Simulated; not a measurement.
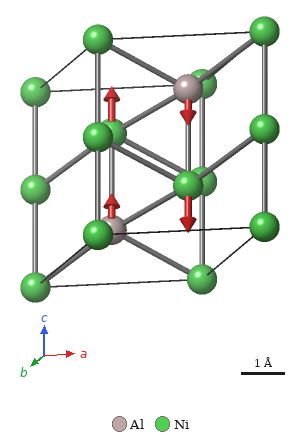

The lowest optical mode of a crystal of AlNi2, space group P-3m1 (No. 164), at the zone centre. The red arrows give the relative displacements of the atoms. Style: ball-and-stick. Shown: the cell of the calculation, from a free direction.

Level of theory: DFT PBEsol, scalar-relativistic, plane waves, PAW. Set-up: plane-wave cutoff 420 eV; k-point mesh 12 × 12 × 8; occupations fermi dirac; smearing width 0.15 eV; no spin polarisation.

The frequencies depend somewhat on the k-mesh and the smearing.

Is this crystal at a minimum with respect to the drawn distortion?

Yes: this softest mode has a real frequency, and so have all others here. That speaks for this wave vector alone: the rest of the zone isn't judged here. This is the A₁g mode at 130 cm⁻¹, the lowest optical level, Raman-active by symmetry. The Ni (1b) and Ni (1a) atoms stay at rest; all motion is along c; atoms of one kind move against one another, with no net shift of any sublattice; the kinetic energy is shared as Ni 81 %, Al 19 %.

Cost: the PBEsol phonon run behind this took 5.4 min of wall time on 2 threads of Intel Xeon 6975P-C (Granite Rapids), with a peak memory of 3.2 GiB. The command was `dft run input.yaml --threads 2 --pin off --max-ram 6144MiB --backend cpu --events-out ev --progress --plain --runs-dir out`. The host was shared, and the program was a development build.
